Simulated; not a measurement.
Geometry relaxation, with input and output: AlAs

The run: geometry relaxation of AlAs (P6₃mc, 4 atoms in the cell). Method and program: DFT LDA, scalar-relativistic, plane waves, PAW, no spin polarisation.

The structure derives from a Materials Project entry. It belongs to a series of runs on one base structure; here: relaxed again at 15 GPa on a finer mesh. Figures and captions count atoms from 1; the log counts them from 0 in places.

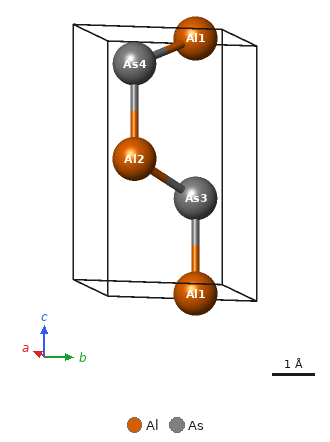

Figure 1. The input geometry (ball-and-stick view of the cell of the calculation, seen at an oblique angle; atoms are numbered from 1 in the order of the input).

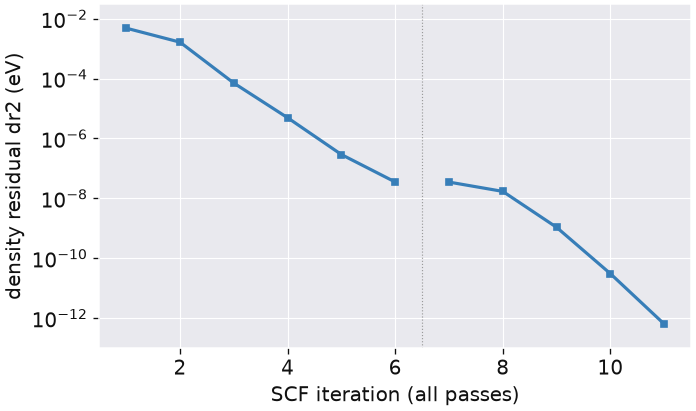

Figure 2. Convergence of the self-consistent field: density residual dr2 against the SCF iteration. The dotted lines part the SCF passes of the relaxation: geometry steps, rejected trials and re-solves on a re-selected basis. The passes take 6 and 5 iterations.

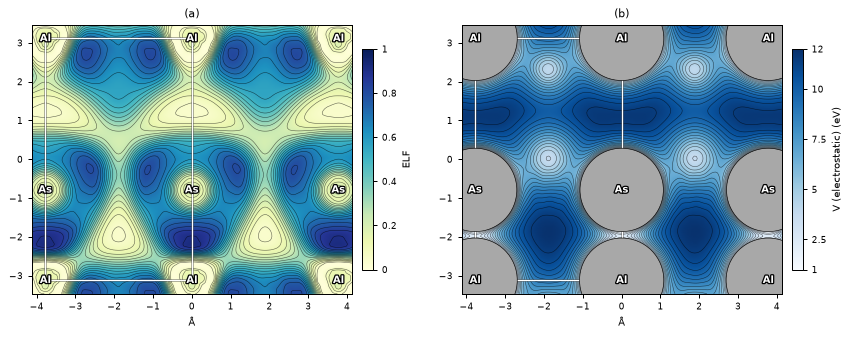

Figure 3. (a) electron localisation function; (b) electrostatic potential (local pseudopotential plus Hartree) felt by an electron on the (010) plane of the conventional cell. Grey discs, where drawn, cover atomic cores. The section cuts through Al and As sites. Outside the cores the potential energy rises away from the atoms and is highest about 2.2 Å from the nearest atoms; outside the discs it spans about 11 eV, and its zero is arbitrary. Core electrons are frozen (PAW), so the fields are smoothed inside the atomic spheres.

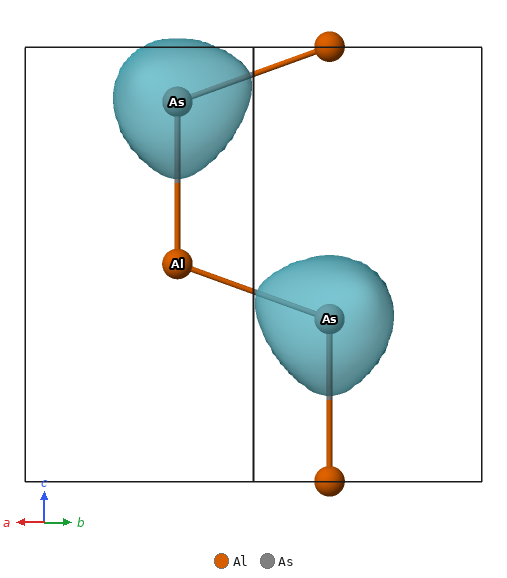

Figure 4. Isosurface of the valence charge density (pseudo) at 0.6 e/Å³ (cyan), seen along [110]. Sticks mark near contacts. The outline is the cell set on symmetry axes. At this value the density breaks into separate islands; it holds about 65 % of the electrons treated as valence. It is pinched off along the Al–As (2.32 Å) contacts. On the grid the lowest density along these lines, outside the cores, is 0.43 e/Å³ (Al–As, 2.32 Å).

The input and output of the run follow.

Input file:
```yaml
crystal:
  lattice:
    - [3.7777010304, 0.0, 0.0]
    - [-1.8888505152, 3.2715850602, 0.0]
    - [0.0, 0.0, 6.2322918323]
  atoms:
    - { symbol: Al, position: [0.3333333333, 0.6666666667, 0.0013688778] }
    - { symbol: Al, position: [0.6666666667, 0.3333333333, 0.5013688778] }
    - { symbol: As, position: [0.3333333333, 0.6666666667, 0.3746311222] }
    - { symbol: As, position: [0.6666666667, 0.3333333333, 0.8746311222] }
basis:
  ecutwfc: 420
kpoints:
  mp_grid: { grid: [12, 12, 6] }
hamiltonian:
  xc: lda
scf:
  occupations: { method: fixed }
output:
  forces: true
  stress: true
  eigenvalues: true
  write_density: true
  write_potential: true
  elf: true
  volumetric_format: npy
relax:
  adjacent_minimum: "off"
  f_tol: 0.001
  max_steps: 60
  cell: { stress_tol: 0.02, p_target: 15.0 }
```

Launched with:
```bash
dft run input.yaml --threads 1 --pin off --max-ram 3072MiB --backend cpu --events-out ev --progress --plain --runs-dir out
```

Log:
```
Engine: dft, aarch64-unknown-linux-gnu
Pseudopotentials: kind: paw
Pseudopotential: Al, paw, valence charge 3, recommended cutoff 420 eV (normal), Al.paw
Pseudopotential: As, paw, valence charge 15, recommended cutoff 420 eV (normal), As.paw
Functional definition: SPW92
  exchange = slater_x
  correlation = pw_c
Crystal: 4 atoms, lattice volume = 77.025 Å³
Basis set: ecut = 420 eV, 1521 PW (Γ)
Bands: 22, of which v1, the nominal top of the filled ones, is band 18 counted from 1 (17 counted from 0)
Symmetry: 12 space group operations
Space group: P63mc (ITA 186), of the structure as read, at distance tolerance 4.3e-5 Å
k-points: 76 of 864 (time reversal used)
Non-local potential: Al, projectors of the file, l = 0: 2, l = 1: 2, l = 2: 1
Non-local potential: As, projectors of the file, l = 0: 2, l = 1: 2, l = 2: 3, l = 3: 1
PAW form: soft (Blöchl's): semilocal exchange-correlation on the pseudo side does not see the compensation charge
PAW frozen core: Al, regenerated for the run's functional, and the local potential with it (the file was generated under x = pbe(κ = 0.804, μ = 0.2195149727645171), c = pbe(β = 0.06672455060314922))
PAW frozen core: As, regenerated for the run's functional, and the local potential with it (the file was generated under x = pbe(κ = 0.804, μ = 0.2195149727645171), c = pbe(β = 0.06672455060314922))
PAW one-centre angular grid: Al, 110 points (default); XC on 64 Gauss nodes
PAW one-centre angular grid: As, 590 points (default); XC on 64 Gauss nodes
Initial density: superposition of atomic densities (neutral atoms: chi_scale 0, normalization atom), corrected by the library's trained network
Initial wavefunctions: pseudopotential atomic-orbital guess
Functional: x = slater, c = lda
SCF iter   1: F=—  HF=-10574.465635 eV  |F-HF|=—  |Δ(HF+E_count)|=         —  Δρ=3.98e-3  dr2=4.85e-3  ethr=1.77e-3  ⟨swp⟩=4.9  Hψ=6849  notcnv=0  defer=136
preconditioner: auto → Resta (q_TF=auto, 2.403 Å⁻¹)  ε∞=4.5  [insulator: Δε(μ)=1.547 eV  Ē_g=9.075 eV  n_scr=22 (ndim 8)  ℏωp=16.9 eV  f_vac=0.005  ε∞_Penn≈4.5]
SCF iter   2: F=—  HF=-10574.463329 eV  |F-HF|=—  |Δ(HF+E_count)|=   2.31e-3  Δρ=2.24e-3  dr2=1.65e-3  ethr=1.35e-5  ⟨swp⟩=3.0  Hψ=3541  notcnv=0  defer=150
SCF iter   3: F=—  HF=-10574.463093 eV  |F-HF|=—  |Δ(HF+E_count)|=   2.36e-4  Δρ=3.44e-4  dr2=7.10e-5  ethr=4.59e-6  ⟨swp⟩=2.0  Hψ=1822  notcnv=0  defer=150
SCF iter   4: F=—  HF=-10574.463084 eV  |F-HF|=—  |Δ(HF+E_count)|=   9.33e-6  Δρ=8.75e-5  dr2=4.93e-6  ethr=1.97e-7  ⟨swp⟩=2.2  Hψ=2787  notcnv=0  defer=22
SCF iter   5: F=—  HF=-10574.463084 eV  |F-HF|=—  |Δ(HF+E_count)|=   6.31e-7  Δρ=1.92e-5  dr2=2.91e-7  ethr=1.37e-8  ⟨swp⟩=2.1  Hψ=2766  notcnv=0  defer=25
SCF iter   6: F=-10574.463083 eV  HF=-10574.463083 eV  |F-HF|=6.12e-9  |Δ(HF+E_count)|=   3.19e-7  Δρ=5.57e-6  dr2=3.52e-8  ethr=2.78e-10  ⟨swp⟩=10.5  Hψ=14602  notcnv=0
SCF 1 converged in 6 iterations: F = -10574.463083 eV  dr2 = 3.52e-8
  greatest PAW one-centre occupation: 0.999 electrons in one spin orbital (limit 2), on the As atom at site 2 (counted from 0), in its partial waves of l = 2
relax step   1: F+E_penalty+E_count = -10574.46308322 eV  Δ(F+E_penalty+E_count) = +0.000e0 eV  max|allowed force component| = 1.879e-4 eV/Å  Δτ_max = 0.0000 Å  P = +15.003 GPa  Ω = 77.025 Å³  (6 SCF iters, dr2 threshold 1.00e-7 eV, accepted)
Initial density: handed on by an earlier stage of this run
Initial wavefunctions: pseudopotential atomic-orbital guess (no wavefunctions were taken with the density)
iter 1 solved again at ethr=2.68e-8 eV; its pass at ethr=3.10e-3 eV (dr2=9.66e-6 eV) is discarded
SCF iter   1: F=—  HF=-10574.463083 eV  |F-HF|=—  |Δ(HF+E_count)|=         —  Δρ=5.54e-6  dr2=3.50e-8  ethr=2.68e-8  ⟨swp⟩=3.0  Hψ=10956  notcnv=0  defer=150
preconditioner: auto → Resta (q_TF=auto, 2.403 Å⁻¹)  ε∞=4.5  [insulator: Δε(μ)=1.537 eV  Ē_g=9.069 eV  n_scr=22 (ndim 8)  ℏωp=16.9 eV  f_vac=0.004  ε∞_Penn≈4.5]
SCF iter   2: F=—  HF=-10574.463083 eV  |F-HF|=—  |Δ(HF+E_count)|=   4.50e-8  Δρ=3.80e-6  dr2=1.71e-8  ethr=9.72e-11  ⟨swp⟩=2.7  Hψ=2993  notcnv=0  defer=125
SCF iter   3: F=—  HF=-10574.463083 eV  |F-HF|=—  |Δ(HF+E_count)|=   5.34e-9  Δρ=9.58e-7  dr2=1.08e-9  ethr=4.75e-11  ⟨swp⟩=2.6  Hψ=3107  notcnv=0  defer=125
SCF iter   4: F=—  HF=-10574.463083 eV  |F-HF|=—  |Δ(HF+E_count)|=  5.44e-10  Δρ=2.56e-7  dr2=3.06e-11  ethr=3.00e-12  ⟨swp⟩=2.0  Hψ=3040  notcnv=0  defer=125
SCF iter   5: F=-10574.463083 eV  HF=-10574.463083 eV  |F-HF|=3.64e-12  |Δ(HF+E_count)|=  3.64e-12  Δρ=2.81e-8  dr2=6.36e-13  ethr=1.00e-12  ⟨swp⟩=8.2  Hψ=8987  notcnv=0
SCF 2 converged in 5 iterations: F = -10574.463083 eV  dr2 = 6.36e-13
  greatest PAW one-centre occupation: 0.999 electrons in one spin orbital (limit 2), on the As atom at site 3 (counted from 0), in its partial waves of l = 2
relax step   2: F+E_penalty+E_count = -10574.46308323 eV  Δ(F+E_penalty+E_count) = -3.094e-9 eV  max|allowed force component| = 1.856e-4 eV/Å  Δτ_max = 0.0000 Å  P = +15.003 GPa  Ω = 77.025 Å³  stress off target by 1.86e-2 GPa  SCF on the basis re-selected at this cell (its energy is not comparable with the rows above)  (5 SCF iters)
basis re-selected at this cell: Δ(F+E_penalty+E_count) = -3.094e-9 eV, ΔP = +0.000 GPa vs the last step (what re-selecting the basis moved, of the pressure what is left beyond the Pulay correction that the steps carried, after the strain that the cell walked since its last selection, with what the two solves' SCF thresholds leave and, on support functions, any second-order correction that the steps lacked; it is no measure of the basis error at this ecutwfc). This SCF's stress stands 1.86e-2 GPa from its target on what of the cell is left free (relax.cell.stress_tol is 2.00e-2 GPa) and its largest allowed force component is 1.86e-4 eV/Å (relax.f_tol is 1.00e-3 eV/Å): within both
SCF converged after 5 iterations
Free energy (F): -10574.463083 eV
Harris-Foulkes:  -10574.463083 eV  (|F-HF|=3.64e-12)
Internal energy: -10574.463083 eV  (E = F + TS)
E sigma→0 (E₀):  -10574.463083 eV
Fermi energy:    8.188914 eV
--- Per-component energies (eV) ---
  E_band       = -483.277853
  E_kinetic    = 265.219389
  E_local      = -3990.263407  (includes V_loc(G=0)·N_el)
  E_nonlocal   = -1306.961831
  E_hartree    = 2164.139628
  E_xc         = -241.766216
  E_vxc        = -224.361604  (∫ρ·V_xc dr)
  E_paw        = -4395.175372  (= ΣΔE_a)
  E_vpaw       = 444.810304  (= ΣTr[D̂ρ^β])
  E_aug_tail   = 0.000011  (compensation charges beyond the density's cutoff)
  E_ewald      = -3073.917178
  E_core_change = 4.261893  (= ΣΔE_core)
  E_smearing   = -0.000000  (= −TS)
  E_closure    = 0.000000  (closes the sum)
  Σ components = -10574.463083   (vs F -10574.463083, Δ=0.00e0)
--- Forces (eV/Å), atoms counted from 1 ---
  atom   1  Al    -0.00000000     0.00000000     0.00018563
  atom   2  Al     0.00000000    -0.00000000     0.00018563
  atom   3  As    -0.00000000    -0.00000000    -0.00018555
  atom   4  As     0.00000000     0.00000000    -0.00018555
  max |Σ_I F_I| component: 1.46e-7 eV/Å
--- Stress (GPa, compression-positive) ---
       14.995487       0.000000       0.000000
        0.000000      14.995487       0.000000
        0.000000       0.000000      15.018643
  P = ⅓ Tr σ = 15.0032 GPa (150.032 kbar)
--- Band table (eV; the first three rows and the last of 76) ---
  k-point 0: bands = ["-26.5165", "-26.5160", "-26.5123", "-26.5123", "-26.5114", "-26.5114", "-26.4957", "-26.4957", "-26.4944", "-26.4944", "-4.8722", "-3.0751", "1.6376", "7.0724", "7.0724", "7.9793", "8.1889", "8.1889", "10.4584", "11.3429", "12.3623", "12.3623"]
  k-point 1: bands = ["-26.5164", "-26.5160", "-26.5123", "-26.5123", "-26.5115", "-26.5115", "-26.4956", "-26.4956", "-26.4945", "-26.4945", "-4.7896", "-3.2678", "2.0027", "7.1336", "7.1336", "7.1835", "8.0961", "8.0961", "10.5591", "11.9934", "12.4101", "12.4101"]
  k-point 2: bands = ["-26.5163", "-26.5161", "-26.5121", "-26.5121", "-26.5117", "-26.5117", "-26.4954", "-26.4954", "-26.4947", "-26.4947", "-4.5478", "-3.7027", "2.9488", "5.7230", "7.3087", "7.3087", "7.8593", "7.8593", "10.8549", "11.8831", "12.5882", "12.5882"]
  k-point 75: bands = ["-26.5148", "-26.5148", "-26.5112", "-26.5112", "-26.5111", "-26.5111", "-26.4946", "-26.4946", "-26.4945", "-26.4945", "-2.4850", "-2.4850", "2.1749", "2.1749", "3.9749", "3.9749", "6.6309", "6.6309", "11.0337", "11.0337", "12.6507", "12.6507"]
--- Relaxed structure (1 steps of the walk, 1 accepted, 1 SCFs on fresh bases) ---
  F+E_penalty+E_count = -10574.46308323 eV   max|allowed force component| = 1.856e-4 eV/Å   (the final SCF, on the basis selected at the relaxed cell)
  cell:  # Å, volume = 77.0253 Å³
    - [3.777701030383228, 0.0, 0.0]
    - [-1.888850515191614, 3.271585060214525, 0.0]
    - [0.0, 0.0, 6.2322918323]
  atoms:
    - { symbol: Al, position: [0.3333333333333333, 0.6666666666666666, 0.0013688778000000002] }
    - { symbol: Al, position: [0.6666666666666667, 0.3333333333333333, 0.5013688778] }
    - { symbol: As, position: [0.3333333333333333, 0.6666666666666666, 0.37463112220000006] }
    - { symbol: As, position: [0.6666666666666667, 0.3333333333333333, 0.8746311222000002] }
```

Trajectory as extended XYZ (Å, eV, eV/Å), 2 frames, from step=1 to step=2:
```
4
Lattice="3.7777 0.0000 0.0000 -1.8889 3.2716 0.0000 0.0000 0.0000 6.2323" Properties=species:S:1:pos:R:3:forces:R:3 step=1 energy=-10574.46308 pressure_GPa=15.00
Al    0.0000    2.1811    0.0085    0.0000   0.0000   0.0002
Al    1.8889    1.0905    3.1247    0.0000   0.0000   0.0002
As    0.0000    2.1811    2.3348    0.0000   0.0000  -0.0002
As    1.8889    1.0905    5.4510    0.0000   0.0000  -0.0002
4
Lattice="3.7777 0.0000 0.0000 -1.8889 3.2716 0.0000 0.0000 0.0000 6.2323" Properties=species:S:1:pos:R:3:forces:R:3 step=2 energy=-10574.46308 pressure_GPa=15.00
Al    0.0000    2.1811    0.0085    0.0000   0.0000   0.0002
Al    1.8889    1.0905    3.1247    0.0000   0.0000   0.0002
As    0.0000    2.1811    2.3348    0.0000   0.0000  -0.0002
As    1.8889    1.0905    5.4510    0.0000   0.0000  -0.0002
```

Summary:

- outcome: converged
- space group (tolerance 0.01 Å): P6₃mc (186)
- electrons treated: 36
- free energy: −10574.4631 eV
- Fermi energy: 8.189 eV
- gap on the k-point mesh: 1.54 eV
- pressure: 15.00 GPa
- final volume: 77.03 Å³
- largest force (length of the vector) at the end: under 0.001 eV/Å
- final cell: a = 3.778 Å, b = 3.778 Å, c = 6.232 Å, α = 90.00°, β = 90.00°, γ = 120.00°
- hardware: 1 thread of Arm Neoverse V1, 24 GiB of memory available, shared host
- wall time: 32 s
- peak memory: 0.41 GiB

Notes:

The cell was relaxed to the target pressure of the input; what is minimised is then the enthalpy E + pV.
